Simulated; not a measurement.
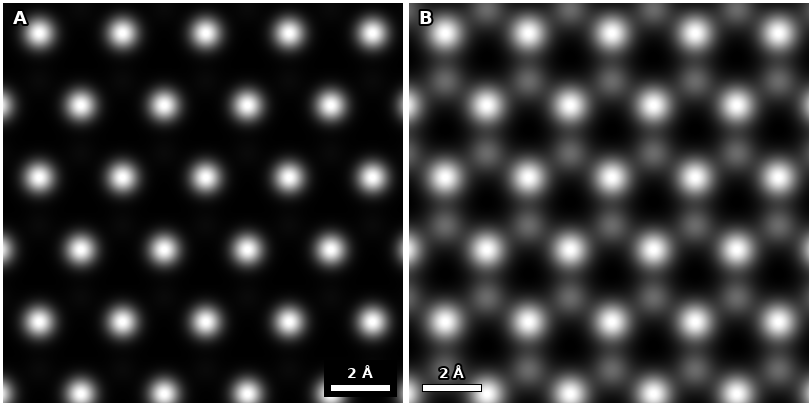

Two simulated images of the same area of WN$_{2}$ (P-6m2, No. 187) along [001], with a probe of 0.85 Å. One is incoherent Z contrast (Z^1.7 per atom), the other the projected potential of neutral atoms blurred by the probe (iDPC-like, thin sample). Brightness is counted from the darkest point of the image. Model: a calculation's starting geometry.

Q: Which panel is which, and how can one tell?

A is the Z-contrast image and B the potential image. The columns of 2 N per repeat reach about 4 % of the brightest peak (1 W) in A but about 41 % in B, mainly since the potential grows much more slowly with atomic number. The N columns show clearly in B alone.

The r2SCAN single point behind this (3 atoms in its input) took 11 s of wall time on one thread (processor not recorded). The program was a development build.
